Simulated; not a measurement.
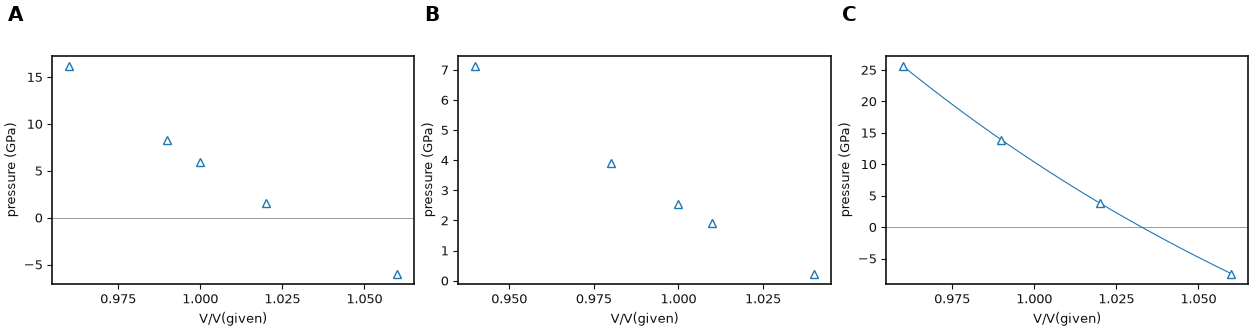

Each panel shows the pressure against V/V(given) for one of these solids: CdS, P6_3mc (No. 186), 25.0 Å³/atom; TaN, P6/mmm (No. 191), 11.3 Å³/atom; TiO₂, I4_1/amd (No. 141), 11.4 Å³/atom.

Calculation: periodic Kohn-Sham DFT of a crystal at fixed atoms, scaled to the stated factor times the given cell; pressure positive in compression, energy less spherical unpolarised free atoms. Level: PBE.

**Match the panels to the solids.**

A is TiO₂ (pressure from −6.0 GPa to 16.2 GPa); B is CdS (pressure from 0.234 GPa to 7.126 GPa); C is TaN (pressure from −7.4 GPa to 25.6 GPa).

For CdS, limits of the calculation: field gradient without spin-orbit coupling on heavy atoms; the volumes run don't bracket the minimum of the energy, so any equilibrium value is extrapolated; the atomic fractions, and in a volume scan the shape, are frozen while scaling, which makes layered, chain and framework solids too stiff.

For TaN, limits of the calculation: field gradient without spin-orbit coupling on heavy atoms; no gap: field gradients move with the k mesh; no spin-orbit coupling on heavy atoms; the atomic fractions, and in a volume scan the shape, are frozen while scaling, which makes layered, chain and framework solids too stiff.

For TiO₂, limits of the calculation: the atomic fractions, and in a volume scan the shape, are frozen while scaling, which makes layered, chain and framework solids too stiff.

Run times: 14 timed runs behind this (inputs of 4 to 6 atoms) took 2.6 to 39 s of wall time each (median 12 s), on 1 to 2 threads of various Arm Neoverse and Intel Xeon processors. Launch command of the longest: `dft run input.yaml --threads 2 --pin off --max-ram 6144MiB --backend cpu --events-out ev --progress --plain --runs-dir out`. The hosts were shared, and the program was a development build.
